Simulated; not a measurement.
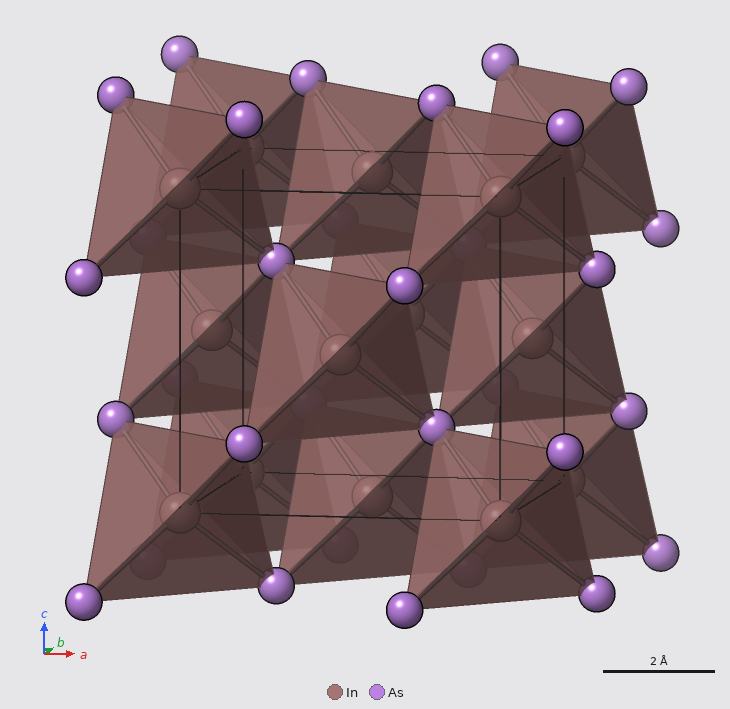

We look at a polyhedral model of the crystal slightly off an axis. Lines trace the edges of the conventional unit cell. Some neighbours outside the box are added.

InAs, zinc blende (sphalerite type), space group F-43m (No. 216), a = 5.939 Å, b = 5.939 Å, c = 5.939 Å, α = 90.00°, β = 90.00°, γ = 90.00°. Origin of the cell: a structure as deposited in the Crystallography Open Database. The cell was then strained or its atoms displaced on purpose. It went into a calculation with the program.

This one geometry was computed with an electronic-structure code (DFT, plane waves, PAW) at three levels of theory: r2SCAN, PBE and HSE06. It was relaxed with r2SCAN and then strained.

Which level gives the highest pressure at this volume, and what does that say about its equilibrium volume?

Answer. Highest: PBE (7.9 GPa), which points to the largest equilibrium volume. Lowest, with the smallest volume: r2SCAN (5.9 GPa) and HSE06 (5.9 GPa). Levels within 0.5 GPa of each other can't be told apart.

How does the band gap change with the level of theory?

Answer. PBE: a gap of 0.08 eV, direct; r2SCAN: a gap of 0.55 eV, direct; HSE06: a gap of 0.86 eV, direct.

Collect the results in a table.

Answer.
| level | cutoff (eV) | k-mesh of the run's cell | gap (eV) | pressure (GPa) |
| --- | --- | --- | --- | --- |
| r2SCAN | 500 | 8×8×8 | 0.55 | 5.9 |
| PBE | 420 | 8×8×8 | 0.08 | 7.9 |
| HSE06 | 420 | 6×6×6 | 0.86 | 5.9 |

Gaps are taken on the k-mesh or band path of each run.

Wall time of the runs with 2 atoms in the input: PBE single point, 1.7 s; r2SCAN single point, 4.2 s; HSE06 single point, 74 s. They ran on 4 threads of Arm Neoverse N1. Launch command: `dft run input.yaml --threads 4 --pin off --max-ram 3686MiB --backend cpu --events-out ev --progress --plain --runs-dir out`. This isn't a like-for-like benchmark. The hosts were shared, so the times are rough. The program was a development build.
